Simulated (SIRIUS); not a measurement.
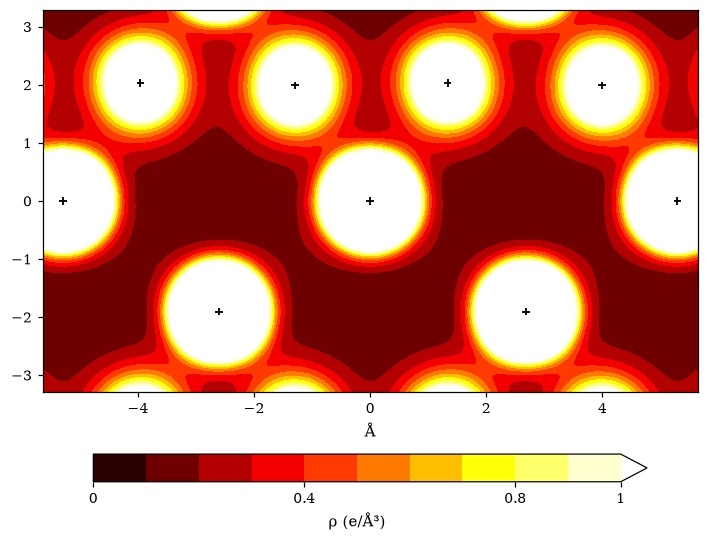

The total electron density on a plane through atoms (crosses mark nuclei in the plane).

Method: SIRIUS, Kohn-Sham DFT of a periodic cell, PBEsol, all-electron FP-LAPW.

Candidates:
A. MoS$_{2}$, a = 3.16 Å, b = 3.16 Å, c = 6.41 Å, α = 75.74°, β = 75.74°, γ = 60.00°. Space group P1; not relaxed (largest force 1.2 eV/Å).
B. Ir, a = 3.82 Å, b = 3.81 Å, c = 2.68 Å, α = 89.95°, β = 133.90°, γ = 90.31°. Space group P-1.
C. ZrC, a = 3.39 Å, b = 3.39 Å, c = 5.29 Å, α = 90.00°, β = 90.00°, γ = 120.00°. Space group P1; a cell that goes back to a database of computed crystals (as listed there, or changed since), not necessarily the ambient phase; not relaxed (largest force 1.3 eV/Å).

Q: Which candidate gave the map?

A: Candidate C: ZrC on the (110) plane of the conventional cell, which holds Zr and C. Zr–C (2.43 Å): the density is about 0.38 e/Å³ at the midpoint.

Timing: 3 timed runs behind this (PBEsol single point) took 2.7 to 24 min of wall time each, on one thread of various AMD EPYC and Arm Neoverse processors. The hosts were shared with other jobs, which can slow a run.
